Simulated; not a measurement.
System: TiSi, space group Cmmm (No. 65).

Starting cell:
```xyz
16
Lattice="0.0000 0.0000 -4.1429 -3.6008 0.0000 0.0000 0.0000 15.1571 0.0000" Properties=species:S:1:pos:R:3 pbc="T T T"
Ti    0.0000    2.8420   -3.9326
Ti    0.0000   10.4205   -3.9326
Ti   -1.8004    2.8420   -1.8612
Ti   -1.8004   10.4205   -1.8612
Ti   -1.8004   14.2098   -1.8612
Ti   -1.8004    6.6312   -1.8612
Ti    0.0000   14.2098   -3.9326
Ti    0.0000    6.6312   -3.9326
Si    0.0000    4.7366   -1.8612
Si    0.0000   12.3152   -1.8612
Si    0.0000    0.9473   -1.8612
Si    0.0000    8.5259   -1.8612
Si   -1.8004    0.9473   -3.9326
Si   -1.8004    8.5259   -3.9326
Si   -1.8004    4.7366   -3.9326
Si   -1.8004   12.3152   -3.9326
```

Method: rigid opening of a crystal across a plane by lengthening cell vector c along the normal, one cut a cell, unrelaxed, by plane-wave density functional theory with PAW datasets, free energies less that of the undisturbed cell; scalar-relativistic. Level: PBEsol, no spin polarisation.

```
          setting                          value
      wave cutoff                         420 eV
           k mesh                         9×11×3
      occupations                       Gaussian
   smearing width                        0.15 eV
          k shift         (0, 0, 0) (mesh steps)
            start                        relaxed
height of the cut  0 (fraction of cell vector c)
```

What does the calculation give for the separation energy and traction against opening? The opening takes the values −0.30, −0.15, 0.00, 0.25, 0.50, 0.75, 1.00, 1.50, 2.00, 3.00, 4.50, 6.00 Å.

The energy levels off at about 5480 mJ/m², the work of separating the two rigid halves, or 2740 mJ/m² for each new face on average. The energy rises on both sides of the starting structure, which is therefore the lowest of these points. The separation energy is 644.8 mJ/m² at opening −0.30 Å and 5482.1 mJ/m² at 6.00 Å; the lowest computed point is at opening 0.00 Å (0.0 mJ/m²), and no other minimum shows. The traction goes from −47.91 GPa at opening −0.30 Å to 0.02 GPa at 6.00 Å, not monotonically, with a high of 31.21 GPa at 0.75 Å.

| opening (Å) | separation energy (mJ/m²) | traction (GPa) |
| --- | --- | --- |
| −0.30 | 644.8 | −47.91 |
| −0.15 | 143.6 | −20.25 |
| 0.00 | 0.0 | −0.04 |
| 0.25 | 284.6 | 20.43 |
| 0.50 | 926.2 | 29.38 |
| 0.75 | 1694.7 | 31.21 |
| 1.00 | 2453.9 | 29.08 |
| 1.50 | 3706.9 | 20.73 |
| 2.00 | 4537.4 | 12.81 |
| 3.00 | 5282.3 | 3.50 |
| 4.50 | 5471.1 | 0.22 |
| 6.00 | 5482.1 | 0.02 |

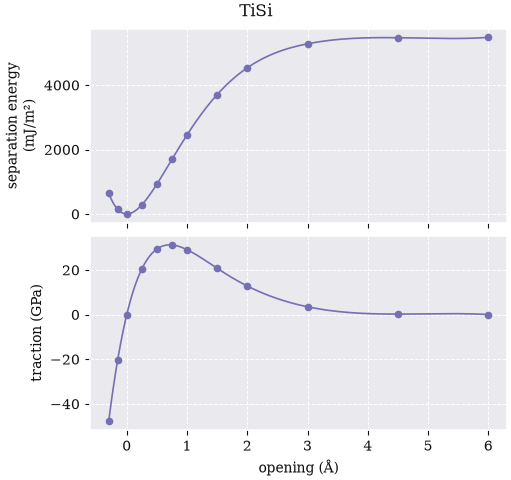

Run times: 12 of the runs behind this (PBEsol single point; inputs of 16 atoms) took 16 to 60 s of wall time each (median 25 s), on 2 threads of Intel Xeon 6975P-C (Granite Rapids). Launch command: `dft run input.yaml --threads 2 --pin off --max-ram 5120MiB --backend cpu --events-out ev --progress --plain --runs-dir out`. The hosts were shared, and the program was a development build.
